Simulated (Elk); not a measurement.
**A series of single points on Si**

System: Si (P6/mmm, 1 atom in the cell).
Method: Kohn-Sham DFT of a periodic cell, LDA, APW+lo converged, no spin polarisation (Elk 11.2.3 (patched build)).

The 7 runs differ only in the geometry, by an even scaling of the cell at fixed fractional positions. The structure derives from a Materials Project entry.

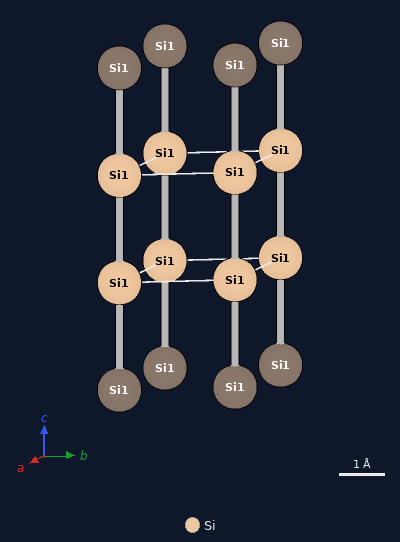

Figure 1. The structure of run 4 (ball-and-stick view of the cell of the calculation, seen slightly off an axis; neighbours outside the cell are drawn fainter; atoms are numbered from 1 in the order of the input). An atom can appear more than once, as a periodic image.

### Input of run 4
```
tasks
  0

xctype
  3

rgkmax
  10.0

gmaxvr
  20.0

lmaxapw
  10

lmaxo
  10

nrmtscf
  1.5

nxlo
  2

lorbcnd
  .true.

nempty
  8

epspot
  1e-06

epsengy
  1e-05

maxscl
  120

stype
  3

swidth
  0.001837466

tforce
  .true.

sppath
  './'

avec
  4.95210821802 0.00000000000 0.00000000000
  -2.47605410910 4.28865151908 0.00000000000
  0.00000000000 0.00000000000 4.66073432337

atoms
  1
  'Si.in'
  1
  0.0000000000 0.0000000000 0.0000000000   0.000 0.000 0.000

ngridk
  12 12 11
```

Command:
```bash
OMP_NUM_THREADS=2 elk
```

Run 6 has the same physical settings and fractional positions; its lattice vectors (Å) are:
```
   2.655028    0.000000    0.000000
  -1.327514    2.299321    0.000000
   0.000000    0.000000    2.498810
```

### Results, with one run withheld

```tsv
run	volume per atom (Å³)	free energy per atom, from the lowest run given (meV)
1	13.788	15.58
2	14.081	5.38
3	14.375	0.37
4	14.668	0.00
5	14.961	3.78
6	15.255	?
7	15.548	22.03
```

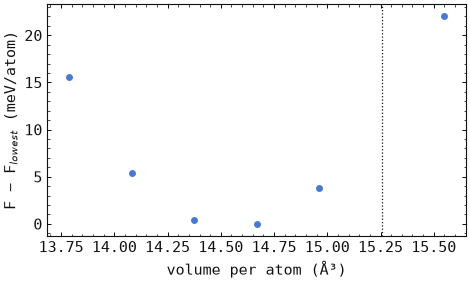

Figure 2. Free energy per atom of the runs given; the dotted line marks run 6.

What should run 6 give?

A cubic polynomial in V^(−2/3) (the Birch–Murnaghan form), fitted to the 6 runs given, misses them by at most 0.01 meV per atom. With x = V^(−2/3) − 0.16778 Å⁻², it reads F = −0.37272 − 42.787 x + 4.2603e+05 x² + 8.2248e+05 x³ (meV per atom). At run 6 it gives 11.27 meV per atom, and the run itself gives 11.26. The fit has its minimum at 14.544 Å³ per atom, where V d²F/dV² gives 118 GPa. Cell shape and fractional positions are held, so this is the stiffness under even scaling; the relaxed bulk modulus wasn't computed.

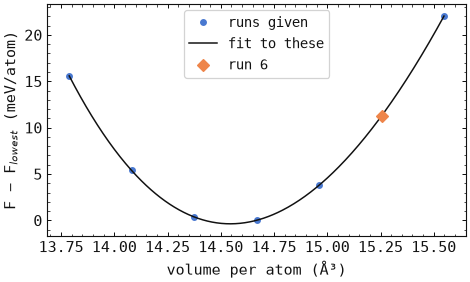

Figure 3. The fit and the withheld run.

### End of the output (run 6)
```
[...]
 Madelung                    :     -348.83212613808
 xc potential                :     -26.230820656525
 exchange                    :     -18.780104968573
 correlation                 :     -1.0746877039640
 electron entropic           :    -0.12208738141942E-03
 total energy                :     -289.03230117698



Charges :
 core                        :    10.00000000
 valence                     :    4.000000000
 interstitial                :    1.835405373
 muffin-tins (core leakage)
  species : 1 (Si)
   atom 1                    :    12.16459463     (  0.1508608014E-02)
 total in muffin-tins        :    12.16459463
 total calculated charge     :    13.99849206
 total charge                :    14.00000000
 error                       :   0.1507936329E-02

┌──────────────────────────────┐
│ Self-consistent loop stopped │
└──────────────────────────────┘

Warning : core states of species 1 leak from the muffin-tin :   0.1508608014E-02

Wrote STATE.OUT

Forces :
 species :    1 (Si)
  atom :    1
   Hellmann-Feynman          :     0.00000000    0.00000000    0.00000000
   IBS                       :     0.00000000   -0.00000000    0.00000000
   total force               :     0.00000000    0.00000000    0.00000000
   total magnitude           :     0.00000000
```

The program warns: core states of species 1 leak from the muffin-tin.

Time and hardware: 7 timed runs behind this (LDA equation of state) needed 24 to 27 s of wall time each (median 26 s), on 2 threads of Arm Neoverse V1. The hosts were shared with other jobs.
